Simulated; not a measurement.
## Two runs on Ti

System: Ti (P6/mmm, 3 atoms in the cell).
Method of the first run: DFT PBE, scalar-relativistic, plane waves, PAW, no spin polarisation.

The structure derives from a Materials Project entry. Text and figures count atoms from 1; the logs count them from 0 in places.

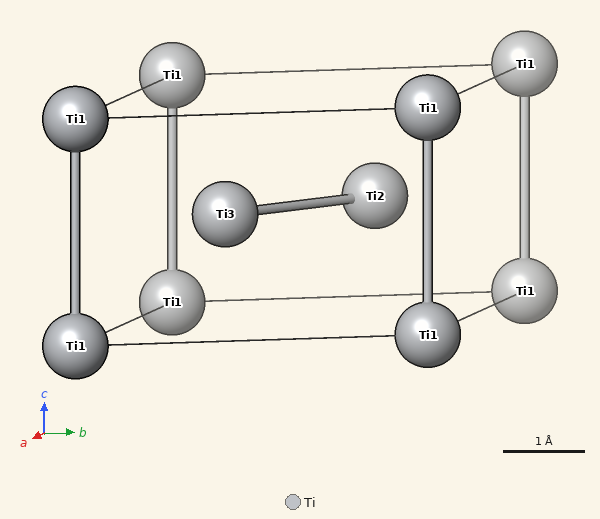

**Figure 1.** The starting structure (ball-and-stick view of the cell of the calculation, seen at an oblique angle; atoms are numbered from 1 in the order of the input).

**The input, the first run**
```yaml
crystal:
  lattice:
    - [4.533740939, 0.0, 0.0]
    - [-2.2668704695, 3.9263348274, 0.0]
    - [0.0, 0.0, 2.849165682]
  atoms:
    - { symbol: Ti, position: [0.0, 0.0, 0.0] }
    - { symbol: Ti, position: [0.3333333333, 0.6666666667, 0.5] }
    - { symbol: Ti, position: [0.6666666667, 0.3333333333, 0.5] }
basis:
  ecutwfc: 420
kpoints:
  mp_grid: { grid: [12, 12, 18] }
hamiltonian:
  xc: pbe
scf:
  occupations: { method: gaussian, width: 0.1 }
output:
  forces: true
  stress: true
  eigenvalues: true
relax:
  adjacent_minimum: "off"
  f_tol: 0.008
  max_steps: 40
  cell: { stress_tol: 0.015, fix: [a, b, gamma] }
```

Command:
```bash
dft run input.yaml --threads 1 --pin off --max-ram 2560MiB --backend cpu --events-out ev --progress --plain --runs-dir out
```

Hardware: 1 thread of Intel Xeon @ 2.90GHz (Ice Lake), 64 GiB of memory available, shared host.

**Output, shortened to warnings, some set-up lines, iterations and results (the first run)**
```
Basis set: ecut = 420 eV, 975 PW (Γ), exchange–correlation on 64×64×40 points (8 copies of the dense FFT grid, shifted against one another)
Symmetry: 24 space group operations
k-points: 190 of 2592
Initial density: superposition of atomic densities (neutral atoms: chi_scale 0, normalization atom), corrected by the library's trained network
[...]
SCF iter   1: F=—  HF=-7499.027267 eV  |F-HF|=—  |Δ(HF+E_count)|=         —  Δρ=1.06e-2  dr2=7.35e-2  ethr=1.77e-3  ⟨swp⟩=3.9  Hψ=13991  notcnv=0
SCF iter   2: F=—  HF=-7499.019736 eV  |F-HF|=—  |Δ(HF+E_count)|=   7.53e-3  Δρ=6.50e-3  dr2=3.28e-2  ethr=2.04e-4  ⟨swp⟩=1.0  Hψ=5700  notcnv=0
SCF iter   3: F=—  HF=-7499.015889 eV  |F-HF|=—  |Δ(HF+E_count)|=   3.85e-3  Δρ=6.92e-4  dr2=4.70e-4  ethr=9.11e-5  ⟨swp⟩=2.0  Hψ=5134  notcnv=0
SCF iter   4: F=—  HF=-7499.015881 eV  |F-HF|=—  |Δ(HF+E_count)|=   7.74e-6  Δρ=2.40e-4  dr2=5.56e-5  ethr=1.30e-6  ⟨swp⟩=2.0  Hψ=5362  notcnv=0
SCF iter   5: F=—  HF=-7499.015832 eV  |F-HF|=—  |Δ(HF+E_count)|=   4.89e-5  Δρ=6.34e-5  dr2=2.48e-6  ethr=1.54e-7  ⟨swp⟩=1.8  Hψ=4486  notcnv=0
[... 25 lines ...]
SCF iter   6: F=-7499.015959 eV  HF=-7499.015959 eV  |F-HF|=9.09e-13  |Δ(HF+E_count)|=  9.09e-13  Δρ=1.01e-8  dr2=3.37e-14  ethr=1.00e-12  ⟨swp⟩=1.0  Hψ=4180  notcnv=0
SCF iter   7: F=-7499.015959 eV  HF=-7499.015959 eV  |F-HF|=9.09e-13  |Δ(HF+E_count)|=  9.09e-13  Δρ=2.36e-9  dr2=1.45e-15  ethr=1.00e-12  ⟨swp⟩=1.0  Hψ=4180  notcnv=0
SCF iter   8: F=-7499.015959 eV  HF=-7499.015959 eV  |F-HF|=0.00e0  |Δ(HF+E_count)|=  1.82e-12  Δρ=5.97e-10  dr2=1.21e-16  ethr=1.00e-12  ⟨swp⟩=1.4  Hψ=9239  notcnv=0
SCF 4 converged in 8 iterations: F = -7499.015959 eV  dr2 = 1.21e-16
relax step   4: F+E_penalty+E_count = -7499.01595935 eV  Δ(F+E_penalty+E_count) = +9.107e-6 eV  max|allowed force component| = 7.401e-17 eV/Å  Δτ_max = 0.0000 Å  P = +1.758 …
basis re-selected at this cell: Δ(F+E_penalty+E_count) = +9.107e-6 eV, ΔP = +0.000 GPa vs the last step (what re-selecting the basis moved, of the pressure what is left beyond the Pulay correction that the steps carried, after the strain that the cell walked since its last selection, with what the …
SCF converged after 8 iterations
Free energy (F): -7499.015959 eV
Harris-Foulkes:  -7499.015959 eV  (|F-HF|=0.00e0)
Internal energy: -7499.002603 eV  (E = F + TS)
E sigma→0 (E₀):  -7499.009281 eV
Entropy (-TS):   -0.013356 eV (-4.452 meV/atom)
Fermi energy:    13.738708 eV
--- Per-component energies (eV) ---
  E_band       = -456.616618
  E_kinetic    = 819.304330
  E_local      = -2402.347495  (includes V_loc(G=0)·N_el)
  E_nonlocal   = 24.623999
  E_hartree    = 991.023648
  E_xc         = -293.101099
  E_vxc        = -366.769137  (∫ρ·V_xc dr)
  E_paw        = -3143.257119  (= ΣΔE_a)
  E_vpaw       = -513.475973  (= ΣTr[D̂ρ^β])
  E_aug_tail   = 0.000362  (compensation charges beyond the density's cutoff)
  E_ewald      = -3495.249230
  E_smearing   = -0.013356  (= −TS)
  E_closure    = 0.000000  (closes the sum)
  Σ components = -7499.015959   (vs F -7499.015959, Δ=0.00e0)
--- Forces (eV/Å), atoms counted from 1 ---
  atom   1  Ti     0.00000000     0.00000000     0.00000000
  atom   2  Ti     0.00000000     0.00000000     0.00000000
  atom   3  Ti     0.00000000    -0.00000000     0.00000000
  max |Σ_I F_I| component: 1.85e-17 eV/Å
--- Stress (GPa, compression-positive) ---
        2.637268       0.000000       0.000000
        0.000000       2.637268       0.000000
        0.000000       0.000000      -0.001873
  P = ⅓ Tr σ = 1.7576 GPa (17.576 kbar)
--- Relaxed structure (3 steps of the walk, 3 accepted, 1 SCFs on fresh bases) ---
  F+E_penalty+E_count = -7499.01595935 eV   max|allowed force component| = 7.401e-17 eV/Å   (the final SCF, on the basis selected at the relaxed cell)
  cell:  # Å, volume = 50.6272 Å³
    - [4.533740939027993, 3.637624605742055e-99, 0.0]
    - [-2.2668704695139965, 3.9263348273757575, 0.0]
    - [0.0, 0.0, 2.84406485749478]
  atoms:
    - { symbol: Ti, position: [2.4379059175567186e-35, 2.0438165501481054e-35, 0.0] }
    - { symbol: Ti, position: [0.33333333333333337, 0.6666666666666667, 0.5] }
    - { symbol: Ti, position: [0.6666666666666667, 0.33333333333333337, 0.5] }
```

For the second run the input was changed thus:
```diff
-    - { symbol: Ti, position: [0.0, 0.0, 0.0] }
-    - { symbol: Ti, position: [0.3333333333, 0.6666666667, 0.5] }
-    - { symbol: Ti, position: [0.6666666667, 0.3333333333, 0.5] }
+    - { symbol: Ti, position: [0.0, 0.0, 0.0], spin: 4.0 }
+    - { symbol: Ti, position: [0.3333333333, 0.6666666667, 0.5], spin: -1.0 }
+    - { symbol: Ti, position: [0.6666666667, 0.3333333333, 0.5], spin: -0.5 }
-  mp_grid: { grid: [12, 12, 18] }
+  mp_grid: { grid: [6, 6, 9] }
+magnetization:
+  spin_polarized: true
```

What does this change do to the results?

With the same functional and potentials, the second run lies 1.7 meV per atom higher (other lines of the input change too). With spin allowed, the absolute moment of the cell comes to 0.00 μB. The SCF takes 45 iterations over all geometry steps against 27. The irreducible k-points go from 190 to 35. On the same kind of shared host the second run took about 1.4 times as long. The two runs start from different initial densities, which also moves the count.

**Output, shortened to warnings, some set-up lines, iterations and results (the second run)**
```
Warning: where an SCF of this run starts from atoms to list the orders of its open shells, Ti (site 0, from 0) starts with 2.00 μB on its 3d shell, in the place of the 4.00 μB that the deck gives it: its open shells can hold no more by Hund's first rule. To start from spheres of the given moment, type scf.initial_density.shell_occupations: []
WARN: the starting moments were not kept: the SCF closed with an absolute magnetisation of 2.2e-5 μB, where they sum to 5.5 μB in size (3 sites). That is at most 0.1 of that sum. Measured as dr2_m measures the in/out step, that magnetisation stands 6.4e-11 eV from none, at or under the dr2_threshold of 1.0e-7 eV: it is no larger than a step whose dr2_m would equal this threshold. The system may …
Basis set: ecut = 420 eV, 975 PW (Γ), exchange–correlation on 64×64×40 points (8 copies of the dense FFT grid, shifted against one another)
Symmetry: 12 space group operations
k-points: 35 of 324 (time reversal used)
Initial density: superposition of atomic densities (chi_scale 0.1, normalization cell)
[...]
SCF iter   1: F=—  HF=-7498.888641 eV  |F-HF|=—  |Δ(HF+E_count)|=         —  Δρ=4.93e-2 (↑4.93e-2 ↓4.16e-2)  dr2=1.67e0  dr2_m=6.27e-1  M=0.085 μB ∫|m|=2.128 μB  β_m=0.30  …
SCF iter   2: F=—  HF=-7498.525189 eV  |F-HF|=—  |Δ(HF+E_count)|=   3.63e-1  Δρ=3.60e-2 (↑3.60e-2 ↓2.82e-2)  dr2=6.84e-1  dr2_m=3.48e-1  M=0.062 μB ∫|m|=2.048 μB  β_m=0.61  …
SCF iter   3: F=—  HF=-7498.855594 eV  |F-HF|=—  |Δ(HF+E_count)|=   3.30e-1  Δρ=1.61e-2 (↑3.68e-3 ↓1.61e-2)  dr2=2.45e-1  dr2_m=2.97e-2  M=0.005 μB ∫|m|=1.669 μB  β_m=0.54  …
SCF iter   4: F=—  HF=-7498.960191 eV  |F-HF|=—  |Δ(HF+E_count)|=         —  Δρ=2.17e-2 (↑2.17e-2 ↓9.15e-3)  dr2=1.82e-1  dr2_m=1.07e-1  M=-0.029 μB ∫|m|=1.102 μB  β_m=0.54  …
SCF iter   5: F=—  HF=-7498.989702 eV  |F-HF|=—  |Δ(HF+E_count)|=   2.95e-2  Δρ=2.11e-2 (↑4.71e-3 ↓2.11e-2)  dr2=4.81e-1  dr2_m=4.70e-2  M=-0.017 μB ∫|m|=0.899 μB  β_m=0.44  …
[... 43 lines ...]
SCF iter   7: F=—  HF=-7499.010709 eV  |F-HF|=—  |Δ(HF+E_count)|=  4.55e-12  Δρ=2.78e-8 (↑8.97e-9 ↓2.78e-8)  dr2=8.22e-13  dr2_m=1.03e-13  M=0.000 μB ∫|m|=0.000 μB  β_m=0.84  …
SCF iter   8: F=—  HF=-7499.010709 eV  |F-HF|=—  |Δ(HF+E_count)|=    0.00e0  Δρ=6.25e-9 (↑6.25e-9 ↓4.33e-9)  dr2=3.85e-14  dr2_m=7.21e-15  M=0.000 μB ∫|m|=0.000 μB  β_m=0.92  …
SCF iter   9: F=-7499.010709 eV  HF=-7499.010709 eV  |F-HF|=9.09e-13  |Δ(HF+E_count)|=    0.00e0  Δρ=1.16e-8 (↑9.54e-9 ↓1.16e-8)  dr2=4.95e-13  dr2_m=9.66e-16  M=0.000 μB …
SCF 4 converged in 9 iterations: F = -7499.010709 eV  dr2 = 4.95e-13
relax step   4: F+E_penalty+E_count = -7499.01070942 eV  Δ(F+E_penalty+E_count) = +4.042e-6 eV  max|allowed force component| = 1.480e-16 eV/Å  Δτ_max = 0.0000 Å  P = +1.804 …
basis re-selected at this cell: Δ(F+E_penalty+E_count) = +4.042e-6 eV, ΔP = +0.000 GPa vs the last step (what re-selecting the basis moved, of the pressure what is left beyond the Pulay correction that the steps carried, after the strain that the cell walked since its last selection, with what the …
SCF converged after 9 iterations
Magnetization: 0.0000 μB (18.0000 up, 18.0000 down)
Absolute magnetization: 0.0000 μB (∫|ρ↑−ρ↓|, with the PAW one-centre terms)
Spin contamination: 0.0000 ħ² per cell (⟨S²⟩ above its minimum at these occupations)
Per-site moments (μB) at R_I (Å): [(-1.126983179467232e-7, 1.1737276963664536), (1.1486221603518251e-7, 1.0797420775283333), (3.064137796047063e-8, 1.0797420775283333)]
Free energy (F): -7499.010709 eV
Harris-Foulkes:  -7499.010709 eV  (|F-HF|=9.09e-13)
Internal energy: -7498.994022 eV  (E = F + TS)
E sigma→0 (E₀):  -7499.002366 eV
Entropy (-TS):   -0.016688 eV (-5.563 meV/atom)
Fermi energy:    13.734565 eV
--- Per-component energies (eV) ---
  E_band       = -456.963888
  E_kinetic    = 819.253266
  E_local      = -2403.073035  (includes V_loc(G=0)·N_el)
  E_nonlocal   = 24.600680
  E_hartree    = 991.225145
  E_xc         = -293.089258
  E_vxc        = -366.752849  (∫ρ·V_xc dr)
  E_paw        = -3143.238251  (= ΣΔE_a)
  E_vpaw       = -513.442597  (= ΣTr[D̂ρ^β])
  E_aug_tail   = 0.000362  (compensation charges beyond the density's cutoff)
  E_ewald      = -3494.672931
  E_smearing   = -0.016688  (= −TS)
  E_closure    = -0.000000  (closes the sum)
  Σ components = -7499.010709   (vs F -7499.010709, Δ=0.00e0)
--- Forces (eV/Å), atoms counted from 1 ---
  atom   1  Ti     0.00000000     0.00000000     0.00000000
  atom   2  Ti     0.00000000     0.00000000     0.00000000
  atom   3  Ti     0.00000000    -0.00000000     0.00000000
  max |Σ_I F_I| component: 3.70e-17 eV/Å
--- Stress (GPa, compression-positive) ---
        2.706051       0.000000       0.000000
        0.000000       2.706051       0.000000
        0.000000       0.000000      -0.001272
  P = ⅓ Tr σ = 1.8036 GPa (18.036 kbar)
--- Relaxed structure (3 steps of the walk, 3 accepted, 1 SCFs on fresh bases) ---
  F+E_penalty+E_count = -7499.01070942 eV   max|allowed force component| = 1.480e-16 eV/Å   (the final SCF, on the basis selected at the relaxed cell)
  cell:  # Å, volume = 50.6509 Å³
[...]
```

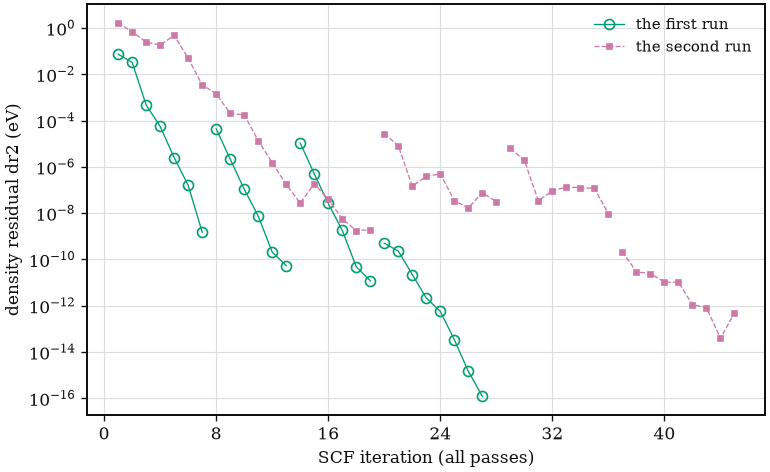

**Figure 2.** Convergence of the two runs: density residual dr2 against the SCF iteration. A break in a curve parts two SCF passes. The first run takes 27 iterations in all, and the second run takes 45.

**The two runs side by side**

```csv
quantity,the first run,the second run
outcome,converged,converged
free energy per atom (eV),−2499.6720,−2499.6702
"energy per atom, smearing taken to zero (eV)",−2499.6698,−2499.6675
gap on the mesh (eV),0.00,0.00
pressure (GPa),1.76,1.80
volume per atom (Å³),16.88,16.88
largest force (eV/Å),0.000,0.000
SCF iterations,27,45
irreducible k-points,190,35
net moment of the cell (μB),–,0.00
absolute moment of the cell (μB),–,0.00
wall time (shared host),54 s,76 s
```

For the second run: These settings are looser than, or depart from, a standard set-up, so the numbers are not reference values for this system. Warnings: starting moments were lost or changed.
